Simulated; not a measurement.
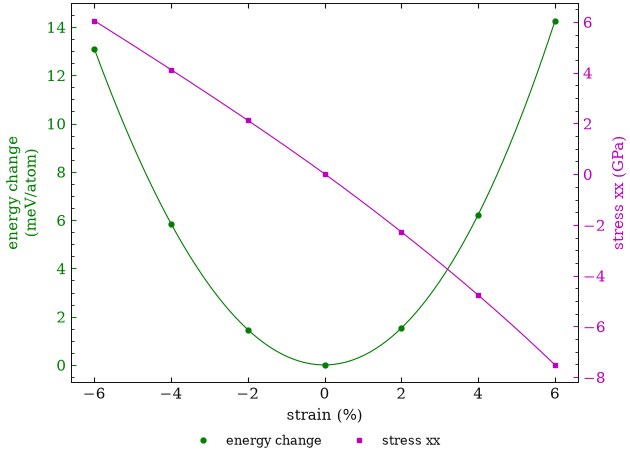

How it was computed, with an electronic-structure code: energy, stress and cell of a relaxed crystal along a series of strains, atoms and what the cell freedom names relaxed within the symmetry; stress is positive in compression; plane waves with PAW datasets, Γ-centred k mesh; energies extrapolated to zero smearing. Level: PBE, no spin polarisation.

- wave cutoff: 420 eV
- k mesh: 8×8×12
- occupations: Gaussian
- smearing width: 0.1 eV
- strain kind: uniaxial along a
- cell freedom: lengths b and c free, angles held

Cell as given: a = 4.529 Å, b = 4.529 Å, c = 3.180 Å, α = 90.00°, β = 90.00°, γ = 90.00°; 6 atoms.

Energy change and stress xx against strain for IrO₂, space group P4_2/mnm (No. 136).

The energy rises on both sides of the starting structure, which is therefore the lowest of these points. The energy change is 13.10 meV/atom at strain −6 % and 14.26 meV/atom at 6 %; the lowest computed point is at strain 0 % (0.00 meV/atom), and no other minimum shows. The stress xx falls from 6.05 GPa at strain −6 % to −7.52 GPa at 6 %, and changes sign near 0 %. The solid is metallic at every point.

Limits of the calculation: no spin polarisation, a magnetic state may lie lower.

One of the inputs:
```
crystal:
  lattice:
    - [4.5288310543, 0.0, 0.0]
    - [0.0, 4.5288310543, 0.0]
    - [0.0, 0.0, 3.1798576767]
  atoms:
    - { symbol: Ir, position: [0.5, 0.5, 0.5] }
    - { symbol: Ir, position: [0.0, 0.0, 0.0] }
    - { symbol: O, position: [0.6915840353, 0.6915840353, 0.0] }
    - { symbol: O, position: [0.8084159647, 0.1915840353, 0.5] }
    - { symbol: O, position: [0.3084159647, 0.3084159647, 0.0] }
    - { symbol: O, position: [0.1915840353, 0.8084159647, 0.5] }
basis:
  ecutwfc: 420
kpoints:
  mp_grid: { grid: [8, 8, 12] }
hamiltonian:
  xc: pbe
scf:
  occupations: { method: gaussian, width: 0.1 }
output:
  forces: true
  stress: true
  eigenvalues: true
```

Wall times with 6 atoms in the input: PBE single point, 10 s on one thread of Arm Neoverse V2; PBE cell relaxation (6 runs), 1.8 to 2.9 min each on one thread (processor not recorded). Each time covers all that its run computed. Some hosts were shared, and the program was a development build.
